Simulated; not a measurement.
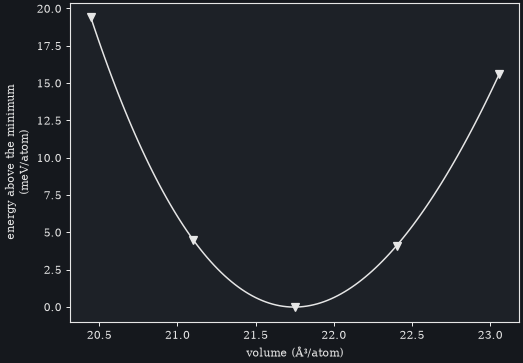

The plot gives the computed energy above the minimum against volume.

Calculation: third-order Birch-Murnaghan fit to density functional energies at scaled volumes of the given relaxed cell, shape and atoms relaxed at each volume; energies count from the fitted minimum; plane waves with PAW datasets, Γ-centred k mesh. Level: PBEsol, no spin polarisation.

For which of these solids was it computed?
A. SrCu₂Sb₂, P4/nmm (No. 129)
B. SiS₂, I-42d (No. 122)
C. TiAs, P6_3/mmc (No. 194)

A, SrCu₂Sb₂: energy above the minimum from 0.0 meV/atom to 19.4 meV/atom, V0 21.75 Å³/atom, B0 70.9 GPa. The others give: TiAs, energy above the minimum from 0.0 meV/atom to 116.9 meV/atom, V0 17.09 Å³/atom, B0 124 GPa; SiS₂, energy above the minimum from −0.1 meV/atom to 30.7 meV/atom, V0 21.71 Å³/atom, B0 25.2 GPa.

Timing: 21 of the runs behind this (inputs of 4 to 10 atoms) needed 8.1 s to 4.9 min of wall time each (median 34 s), on 1 to 4 threads of various AMD EPYC and Intel Xeon processors. The hosts were shared, and the program was a development build.
